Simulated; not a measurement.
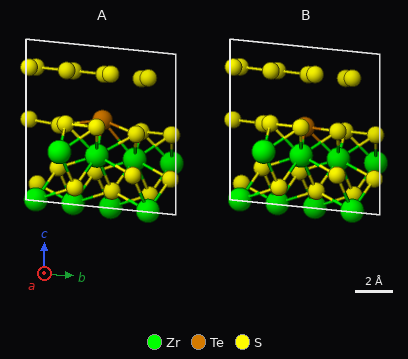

Two geometries of a defect cell of composition Zr8TeS23, drawn at one scale. One is the start of a relaxation, the other its converged end. Style: ball-and-stick. Shown: the cell of the calculation (origin shifted), along the a axis.

Theory: DFT PBE+D3(BJ), scalar-relativistic, plane waves, PAW. (plane-wave cutoff 420 eV; k-point mesh 2 × 2 × 2; occupations gaussian; smearing width 0.01 eV; mesh shifted by (0.5, 0.5, 0.5); no spin polarisation; atoms relaxed in a fixed cell; force threshold 0.025 eV/Å; at most 45 steps)

Q: Which geometry has the lower energy?

A: Structure A is the relaxed one. Case: Te on a S site (e), charge +0, atoms relaxed at the host's cell. Over 4 accepted moves (5 points after the start) the energy falls by 1.005 eV per cell of the calculation. The largest force component goes from 5.4 to 0.02 eV/Å. The line search rejected the trial step at point 3 of the run, counted from 0. The largest move is that of the Te atom, 0.40 Å along [0 1 3]. By element the largest moves are Te 0.40 Å, S 0.24 Å, Zr 0.02 Å. The cell stays as it was. Among the contacts that change: S–Te 3.320 → 3.668 Å, Te–Zr 2.616 → 2.927 Å, S–Te 2.183 → 2.429 Å, Te–Zr 2.719 → 2.928 Å. Among the angles between lasting bonds that change: S–Te–S 175.6° → 155.7°, Te–S–S 177.3° → 165.7°, Zr–Te–S 116.7° → 105.4°. Cost: 2 min on 4 threads of Arm Neoverse V1 (shared host), peak memory 2.1 GiB.
